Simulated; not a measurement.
ZrN: several calculations on one system

**1. Relaxation**

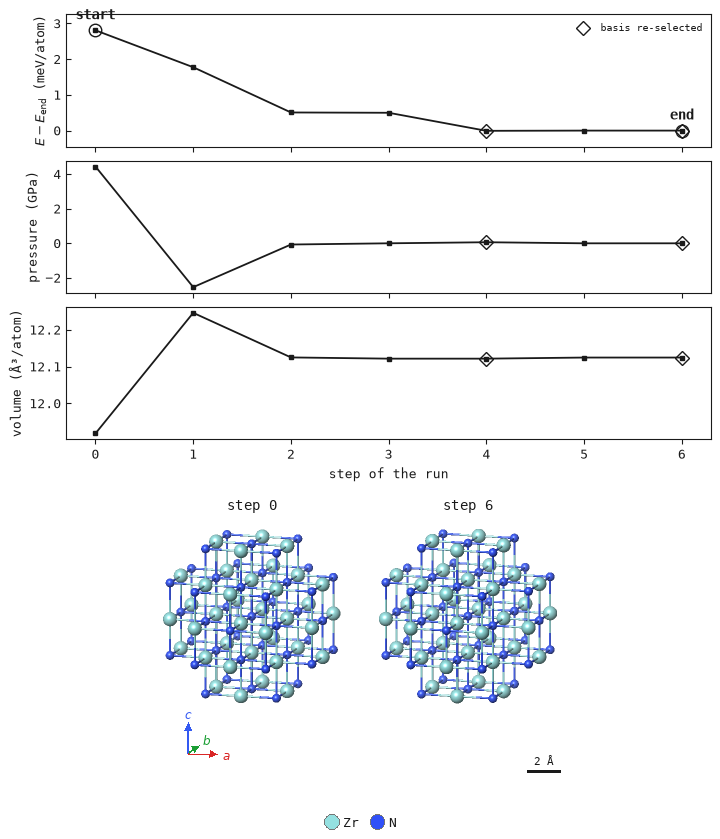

First and last geometry of a relaxation of a crystal of ZrN (set up in Fm-3m), with the history of the run. The picture is a ball-and-stick view of the conventional cell (4 times the calculation's cell), seen slightly off an axis. Lengths and directions refer to the drawn axes.

Computed with DFT PBE, scalar-relativistic, plane waves, PAW. Set-up: plane-wave cutoff 420 eV; k-point mesh 16 × 16 × 16; occupations gaussian; smearing width 0.1 eV; no spin polarisation; cell and atoms relaxed; force threshold 0.005 eV/Å; at most 80 steps.

Q: Read the history and describe the run.

A: It converged. No atom moves by more than 0.005 Å relative to the cell. Cell: a = b = c 4.568 → 4.595 Å (+0.6 %). Volume +1.7 %. Among the contacts that change: Zr–Zr 3.230 → 3.249 Å, N–Zr 2.284 → 2.297 Å. The space group stays Fm-3m (No. 225). Over 4 accepted moves (6 points after the start) the energy falls by 2.8 meV per atom. All forces vanish by symmetry, so only the cell relaxes. Pressure: 4.44 GPa at the start and 0.00 GPa at the end. The SCF was repeated twice at an unchanged geometry on a basis and grid sized afresh for the cell, which shifted the energy by 0.5 meV per atom at most. The run took 32 s on 1 thread of Intel(R) Xeon(R) Platinum 8259CL CPU @ 2.50GHz (Skylake/Cascade Lake), on a shared host, peak memory 0.42 GiB.

**2. Relaxation**

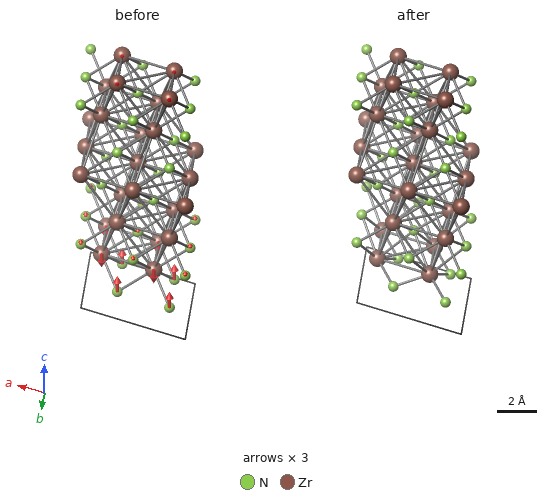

The structure of a slab of composition ZrN (cut from the Fm-3m phase) before (left) and after (right) a relaxation, at one scale. The red arrows give the displacements, 3 times their true length.

Style: ball-and-stick. Shown: the 2 × 2 repeat of the cell, outlined in the plane, without the vacuum, from a free direction.

Case: (1 1 1) slab, atoms relaxed. The slab is the (1 1 1) face of ZrN.

Method: DFT PBE, scalar-relativistic, plane waves, PAW. Set-up: plane-wave cutoff 420 eV; k-point mesh 12 × 12 × 1; occupations gaussian; smearing width 0.1 eV; no spin polarisation; dipole correction; atoms relaxed in a fixed cell; force threshold 0.02 eV/Å; at most 60 steps.

> Summarise the run.

The largest move relative to the layer's centre is that of an N atom, 0.30 Å along the normal (+c). By element the largest moves are N 0.30 Å, Zr 0.26 Å. The cell stays as it was. Some distances before and after: N–Zr 2.297 → 2.028 Å, N–Zr 2.297 → 2.513 Å, Zr–Zr 3.249 → 3.440 Å, Zr–Zr 3.249 → 3.175 Å. Bond angles that change, for instance: Zr–N–Zr 90.0° → 106.5°, Zr–N–Zr 90.0° → 80.5°, Zr–N–Zr 180.0° → 171.1°. The energy falls by 1.897 eV per cell of the calculation in 5 accepted moves (6 points after the start). The largest force component goes from 6.3 to 0.019 eV/Å. 1 step only repeated the SCF at the same geometry. The run took 4.8 min on 1 thread of Intel(R) Xeon(R) Platinum 8259CL CPU @ 2.50GHz (Skylake/Cascade Lake), with other jobs on the host, peak memory 0.59 GiB.

Limits of the set-up: the cell has an odd number of electrons but was run without spin polarisation.

**3. A change**

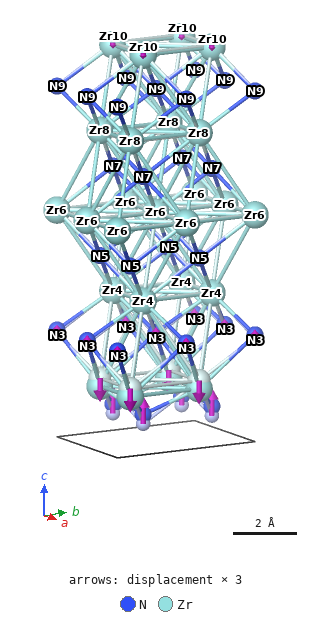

A (1 1 1) slab of ZrN as cut from the relaxed bulk, drawn pale, and a changed version of it, drawn solid. The purple arrows show how the atoms are displaced, magnified 3 times. Style: ball-and-stick. Shown: the 2 × 2 repeat of the cell, outlined in the plane, without the vacuum, slightly off an axis.

Level of theory: DFT PBE, scalar-relativistic, plane waves, PAW. (plane-wave cutoff 420 eV; occupations gaussian; smearing width 0.1 eV; no spin polarisation) The k-mesh is chosen for each cell (12×12×13, 12×12×1).

What was done to the structure, and with what result?

Answer. The atoms of the slab are relaxed at the bulk's in-plane cell. The surface energy (mean of the two faces) falls from 4.42 to 2.75 J/m². The top spacing, between the Zr and N planes, goes from 1.33 to 1.27 Å (−4.0 %), the bottom one (N to Zr) from 1.33 to 0.77 Å (−42.0 %). The cell stays as it was. The largest move relative to the layer's centre is that of an N atom, 0.30 Å along the normal (+c). Largest moves by element: N 0.30 Å, Zr 0.26 Å. Some distances before and after: N–Zr 2.297 → 2.028 to 2.513 Å, Zr–Zr 3.249 → 3.175 to 3.440 Å.
